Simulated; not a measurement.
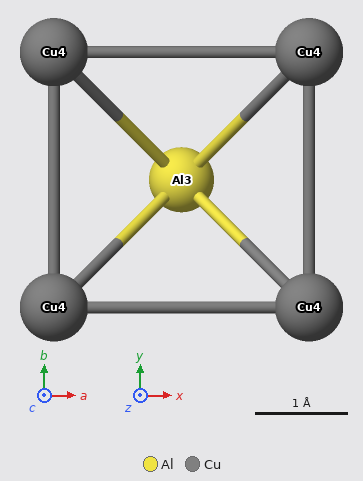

Energy scan for crystalline Al3Cu (P4/mmm), in which the cell is strained along x and oppositely along y, with the atoms kept at their fractional coordinates. x, y and z are the Cartesian axes of the input. The picture shows the reference cell. A ball-and-stick model of the cell of the calculation, repeated 1 × 1 × 1 with one cell outlined, seen along the c axis.

Theory: DFT r2SCAN, scalar-relativistic, plane waves, PAW. Set-up: plane-wave cutoff 500 eV; k-point mesh 18 × 18 × 6; occupations gaussian; smearing width 0.15 eV; no spin polarisation. Energies (free energies at the smearing named) are counted from the relaxed crystal.

Input file:
```yaml
crystal:
  lattice:
    - [2.7737808638, 0.0, 0.0]
    - [0.0, 2.7737808638, 0.0]
    - [0.0, 0.0, 7.5918631133]
  atoms:
    - { symbol: Al, position: [0.0, 0.0, 0.5] }
    - { symbol: Al, position: [0.5, 0.5, 0.2226430006] }
    - { symbol: Al, position: [0.5, 0.5, 0.7773569994] }
    - { symbol: Cu, position: [0.0, 0.0, 0.0] }
basis:
  ecutwfc: 500
kpoints:
  mp_grid: { grid: [18, 18, 6] }
hamiltonian:
  xc: r2scan
scf:
  occupations: { method: gaussian, width: 0.15 }
output:
  forces: true
  stress: true
  eigenvalues: true
```

Command:
```bash
dft run input.yaml --threads 1 --pin off --max-ram 2560MiB --backend cpu --events-out ev --progress --plain --runs-dir out
```

> Give the energy at each point (the strain: −0.0600, −0.0450, −0.0300, −0.0150, 0.0000, 0.0075, 0.0150, 0.0225, 0.0300, 0.0375, 0.0450, 0.0525, 0.0600).

```csv
strain,energy change (meV/atom)
−0.0600,40.2
−0.0450,24.4
−0.0300,12.5
−0.0150,3.5
0.0000,0.0
0.0075,0.9
0.0150,3.5
0.0225,7.5
0.0300,12.5
0.0375,18.1
0.0450,24.4
0.0525,31.6
0.0600,40.2
```

Points that are alike by symmetry were computed once.

Of the computed points the lowest is at the strain 0.00, 0.0 meV/atom. The end points stand at 40.2 meV/atom (−0.06) and 40.2 meV/atom (0.06). The curvature at zero strain, (1/V) d²E/dε², is about 350 GPa; it is C₁₁ + C₂₂ − 2C₁₂ with clamped ions. The distortion takes the space group from P4/mmm to Pmmm. At the strain −0.06 the cell of the drawing goes a 2.774 → 2.607 Å, b 2.774 → 2.940 Å.

As a plot (hollow markers are points alike by symmetry):

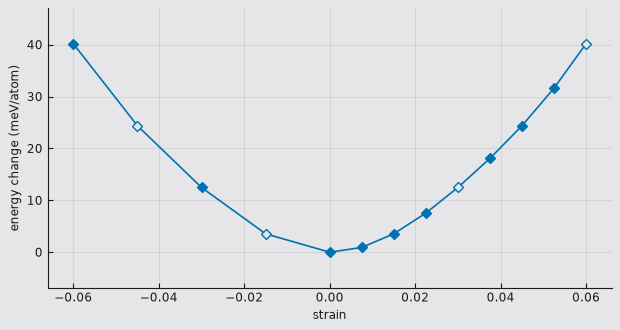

Time and hardware: 8 of the runs behind this (r2SCAN single point; inputs of 4 atoms) took 14 to 19 s of wall time each (median 14 s), on one thread of AMD EPYC 9R45 (Zen 5). The hosts were shared with other jobs. The program was a development build.
